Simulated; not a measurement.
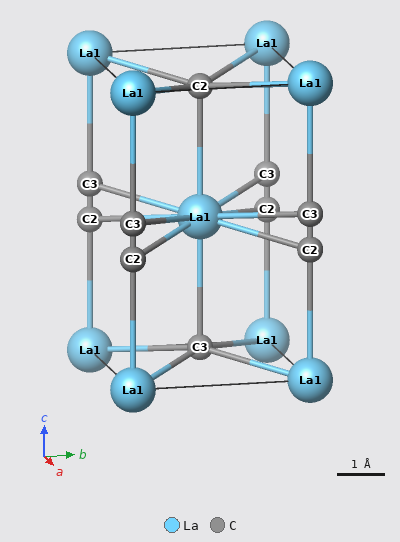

**Figure 1.** The structure as given in the input (ball-and-stick view of the cell 2 times as large as that of the calculation, set on its symmetry axes, seen slightly off an axis; atoms are numbered from 1 in the order of the input). Near neighbours in the crystal (not all of them lie inside the picture): La has 10 C at 2.81 to 2.89 Å; C has 1 C at 0.79 Å and 5 La at 2.81 to 2.89 Å.

Run report: LaC2, single-point calculation

- system: LaC2 (I4/mmm, 3 atoms in the cell)
- method: DFT, PBE, norm-conserving pseudopotentials, the program's default files, scalar-relativistic, no spin polarisation

The structure derives from an entry of the Crystallography Open Database. It belongs to a series of runs on one base structure; here: shortest bond scaled by 0.62, norm-conserving files. Figures and captions count atoms from 1; the log counts them from 0 in places.

## Input
```yaml
crystal:
  lattice:
    - [-1.967, 1.967, 3.286]
    - [1.967, -1.967, 3.286]
    - [1.967, 1.967, -3.286]
  atoms:
    - { symbol: La, position: [0.0, 0.0, 0.0] }
    - { symbol: C, position: [0.43986, 0.43986, 0.0] }
    - { symbol: C, position: [0.56014, 0.56014, 0.0] }
kpoints:
  mp_grid: { grid: [10, 10, 10] }
scf:
  occupations: { method: fermi_dirac, width: 0.05 }
hamiltonian:
  xc: pbe
  pseudopotentials: { kind: nc }
output:
  forces: true
  stress: true
  eigenvalues: true
  populations: true
```

Hardware: 1 thread of Arm Neoverse V1, 24 GiB of memory available, shared host.

Launch command:
```bash
dft run input.yaml --threads 1 --pin off --max-ram 3072MiB --backend cpu --events-out ev --progress --plain --runs-dir out
```

## The program's output
```
La: projections on atomic orbitals take those of the free atom [Kr 4d10] 4f0 5s2 5p6 5d1 6s2, of charge +0.00 (hamiltonian.pseudopotentials.projection_atoms)
Engine: dft, aarch64-unknown-linux-gnu
Pseudopotentials: kind: nc
Pseudopotential: La, nc, valence charge 11, recommended cutoff 1496.626244 eV (normal), La.nc.paw
Pseudopotential: C, nc, valence charge 4, recommended cutoff 1115.666836 eV (normal), C.nc.paw
Functional definition: PBE
  parameter kappa = 0.804
  parameter beta = 0.06672455060314922
  exchange = pbe_x(kappa = kappa, mu = beta*pi^2/3)
  correlation = pbe_c(beta = beta)
Crystal: 3 atoms, lattice volume = 50.855 Å³
Basis set: ecut = 1496.626244 eV, 6741 PW (Γ), exchange–correlation on 120×120×120 points (8 copies of the dense FFT grid, shifted against one another)
Bands: 14, of which v1, the nominal top of the filled ones, is band 10 counted from 1 (9 counted from 0)
Symmetry: 16 space group operations
Space group: I4/mmm (ITA 139), of the structure as read, at distance tolerance 3.7e-5 Å
k-points: 102 of 1000
Non-local potential: La, projectors of the file, l = 0: 2, l = 1: 2, l = 2: 2, l = 3: 2
Non-local potential: C, projectors of the file, l = 0: 2, l = 1: 2
Initial density: superposition of atomic densities (chi_scale 0.1, normalization cell, long waves kept (reshape's long-wave potential 0.00 eV rms))
Initial wavefunctions: pseudopotential atomic-orbital guess
Functional: x = pbe(κ = 0.804, μ = 0.2195149727645171), c = pbe(β = 0.06672455060314922)
SCF iter   1: F=—  HF=-1270.592279 eV  |F-HF|=—  |Δ(HF+E_count)|=         —  Δρ=2.88e-1  dr2=3.22e1  ethr=3.10e-3  ⟨swp⟩=19.4  Hψ=24384  notcnv=0
preconditioner: auto → Kerker (q_TF=auto, 2.315 Å⁻¹)  [metal: Δε(μ)=0.006 eV  Ē_g=13.223 eV  σ=0.050 eV  W_gap=0.03  n_scr=14 (ndim 8)  ℏωp=20.2 eV  f_vac=0.000  D(μ)=1.73/eV (n_scr^D=14)]
SCF iter   2: F=—  HF=-1260.174596 eV  |F-HF|=—  |Δ(HF+E_count)|=    1.04e1  Δρ=1.04e-1  dr2=4.54e0  ethr=3.10e-3  ⟨swp⟩=4.2  Hψ=5331  notcnv=0  defer=4
SCF iter   3: F=—  HF=-1258.654346 eV  |F-HF|=—  |Δ(HF+E_count)|=    1.52e0  Δρ=2.19e-2  dr2=1.56e-1  ethr=3.10e-3  ⟨swp⟩=3.6  Hψ=4351  notcnv=0
SCF iter   4: F=—  HF=-1258.657189 eV  |F-HF|=—  |Δ(HF+E_count)|=   2.84e-3  Δρ=1.19e-2  dr2=9.31e-2  ethr=8.23e-4  ⟨swp⟩=3.2  Hψ=3574  notcnv=0  defer=8
SCF iter   5: F=—  HF=-1258.637030 eV  |F-HF|=—  |Δ(HF+E_count)|=   2.02e-2  Δρ=5.51e-3  dr2=1.80e-2  ethr=4.90e-4  ⟨swp⟩=2.2  Hψ=1808  notcnv=0  defer=3
SCF iter   6: F=—  HF=-1258.633459 eV  |F-HF|=—  |Δ(HF+E_count)|=   3.57e-3  Δρ=6.86e-4  dr2=2.68e-4  ethr=9.45e-5  ⟨swp⟩=2.2  Hψ=2145  notcnv=0  defer=2
SCF iter   7: F=—  HF=-1258.633581 eV  |F-HF|=—  |Δ(HF+E_count)|=   1.21e-4  Δρ=1.17e-4  dr2=6.56e-6  ethr=1.41e-6  ⟨swp⟩=3.3  Hψ=2931  notcnv=0  defer=2
SCF iter   8: F=—  HF=-1258.633562 eV  |F-HF|=—  |Δ(HF+E_count)|=   1.88e-5  Δρ=2.99e-5  dr2=6.19e-7  ethr=3.45e-8  ⟨swp⟩=2.5  Hψ=2617  notcnv=0  defer=2
SCF iter   9: F=-1258.633562 eV  HF=-1258.633562 eV  |F-HF|=1.30e-8  |Δ(HF+E_count)|=   4.38e-8  Δρ=7.51e-6  dr2=3.34e-8  ethr=5.26e-10  ⟨swp⟩=17.9  Hψ=14340  notcnv=0
the search or the solves at the SCF's close seem to have found levels that the self-consistency loop had missed (the run counts 1). By its estimate they hold under 1e-12 electrons; where the run keeps them, the occupations were computed again with them
SCF 1 converged in 9 iterations: F = -1258.633562 eV  dr2 = 3.34e-8
SCF converged after 9 iterations
Free energy (F): -1258.633562 eV
Harris-Foulkes:  -1258.633562 eV  (|F-HF|=1.30e-8)
Internal energy: -1258.621982 eV  (E = F + TS)
E sigma→0 (E₀):  -1258.627772 eV
Entropy (-TS):   -0.011580 eV (-3.860 meV/atom)
Fermi energy:    10.918460 eV
--- Per-component energies (eV) ---
  E_band       = -37.704127
  E_kinetic    = 531.870203
  E_local      = -773.197436  (includes V_loc(G=0)·N_el)
  E_nonlocal   = 90.930442
  E_hartree    = 212.144208
  E_xc         = -357.096726
  E_vxc        = -311.596010  (∫ρ·V_xc dr)
  E_ewald      = -963.272673
  E_smearing   = -0.011580  (= −TS)
  E_closure    = -0.000000  (closes the sum)
  Σ components = -1258.633562   (vs F -1258.633562, Δ=0.00e0)
--- Forces (eV/Å), atoms counted from 1 ---
  atom   1  La    -0.00000000     0.00000000     0.00000000
  atom   2  C      0.00000000    -0.00000000  -162.10040701
  atom   3  C      0.00000000    -0.00000000   162.10040701
  max |Σ_I F_I| component: 2.84e-14 eV/Å
--- Stress (GPa, compression-positive) ---
       -2.116142       0.000000       0.000000
        0.000000      -2.116142       0.000000
        0.000000       0.000000     394.386527
  P = ⅓ Tr σ = 130.0514 GPa (1300.514 kbar)
--- Band table (eV; the first three rows and the last of 102) ---
  k-point 0: bands = ["-22.4103", "-5.9582", "-5.9582", "-5.7320", "-4.7915", "4.0183", "4.0183", "6.0997", "7.3539", "10.7373", "11.7027", "11.7027", "11.9550", "12.4987"]
  k-point 1: bands = ["-22.3994", "-6.2583", "-6.0051", "-5.7458", "-4.4375", "3.6536", "4.0141", "6.2917", "7.2445", "11.0460", "11.1665", "11.9673", "12.2388", "12.5006"]
  k-point 2: bands = ["-22.3707", "-6.6357", "-6.1259", "-5.7828", "-4.0387", "3.1728", "4.0261", "6.6534", "7.0784", "10.4325", "11.7150", "12.2141", "12.3667", "12.4079"]
  k-point 101: bands = ["-22.3567", "-6.2926", "-6.0967", "-6.0967", "-4.7564", "4.0247", "4.0247", "6.5920", "7.7560", "9.5592", "12.3356", "12.3592", "12.3592", "12.3644"]
--- Löwdin populations: 3 sites ---
  site symbol       q [e]
     0     La     10.3076
     1      C      4.2723
     2      C      4.2723
  spilling = 0.007784 (of n_electrons = 19.000000)
```

## File populations.tsv
```
# site	symbol	l	j	q
# orbitals = lowdin
# n_electrons = 19.000000
# spilling = 0.007784
# projection_atom_La: [Kr 4d10] 4f0 5s2 5p6 5d1 6s2
0	La	0_5S	-	1.952599
0	La	0_6S	-	0.362782
0	La	1_5P	-	5.970415
0	La	2_5D	-	1.825009
0	La	3_4F	-	0.196770
1	C	0_2S	-	0.918880
1	C	1_2P	-	3.353383
2	C	0_2S	-	0.918880
2	C	1_2P	-	3.353383
```

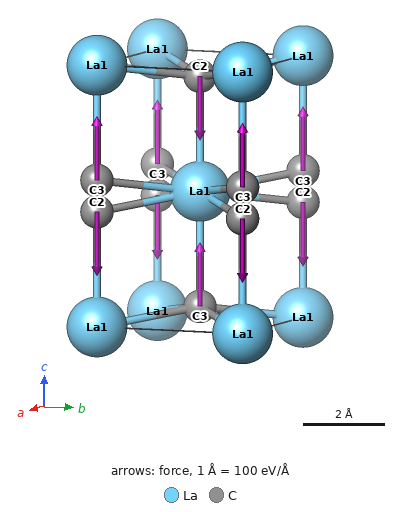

**Figure 2.** Forces on the atoms as pink arrows (ball-and-stick view of the cell 2 times as large as that of the calculation, set on its symmetry axes, seen slightly off an axis; atoms are numbered from 1 in the order of the input). The largest act on C2, C3 (162.10 eV/Å). The geometry is not a stationary point of this energy.

## Results in brief

```json
{"quantity": "outcome", "value": "converged"}
{"quantity": "space group (tolerance 0.01 Å)", "value": "I4/mmm (139)"}
{"quantity": "electrons treated", "value": "19"}
{"quantity": "free energy", "value": "−1258.6336 eV"}
{"quantity": "Fermi energy", "value": "10.918 eV"}
{"quantity": "pressure", "value": "130.05 GPa"}
{"quantity": "largest force (length of the vector)", "value": "162.100 eV/Å"}
{"quantity": "wall time", "value": "50 s"}
{"quantity": "peak memory", "value": "0.64 GiB"}
```
